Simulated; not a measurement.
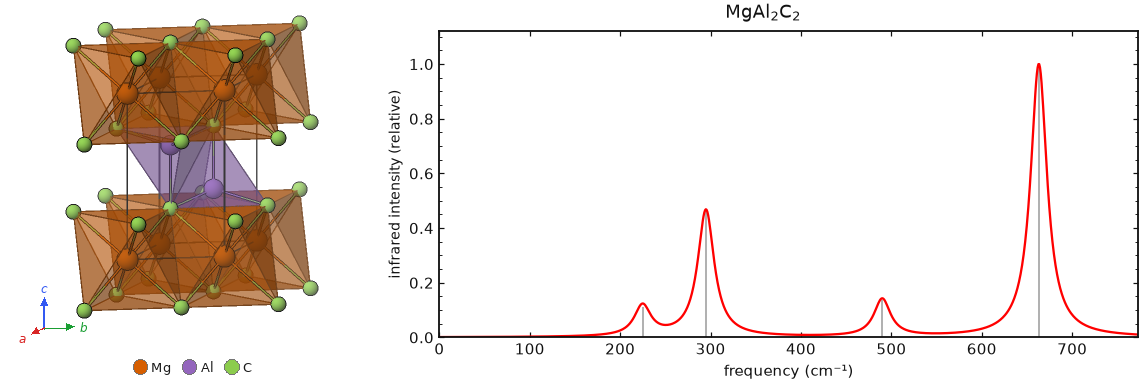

Calculation: infrared-active and silent optical phonons at the zone centre of an insulator with atoms at rest in the given cell, intensity summed over the level, zero macroscopic field, imaginary frequencies are negative, field response on a mesh refined by the program; PAW. Level: LDA, no spin polarisation.

| setting | value |
| --- | --- |
| wave cutoff | 420 eV |
| k mesh | 12×12×6 |
| occupations | fixed |
| pressure | 0 GPa |

Starting cell:
```xyz
5
Lattice="3.3470 0.0000 0.0000 -1.6735 2.8986 0.0000 0.0000 0.0000 5.7051" Properties=species:S:1:pos:R:3 pbc="T T T"
Mg    0.0000    0.0000    0.0000
Al    0.0000    1.9324    1.9940
Al    1.6735    0.9662    3.7112
C     0.0000    1.9324    4.1709
C     1.6735    0.9662    1.5342
```

Caption: Infrared spectrum of the zone-centre phonons for MgAl₂C₂, space group P-3m1 (No. 164). Lines are broadened by Lorentzians of 22 cm⁻¹ full width; the spectrum is scaled to its strongest line. These are zero-field (TO) frequencies; inactive modes don't show. The conventional cell is drawn beside the plot.

The strongest infrared line is at 663.1 cm⁻¹, followed by 294.9 (46 % of it), 489.9 (14 % of it) and 224.8 (11 % of it).

Cost: a run of the LDA phonon calculation behind this needed 4.3 min on one thread of Arm Neoverse V2, with a peak memory of 1.4 GiB. Command: `dft run input.yaml --threads 1 --pin off --max-ram 3072MiB --backend cpu --events-out ev --progress --plain --runs-dir out`. The host was shared, and the program was a development build.
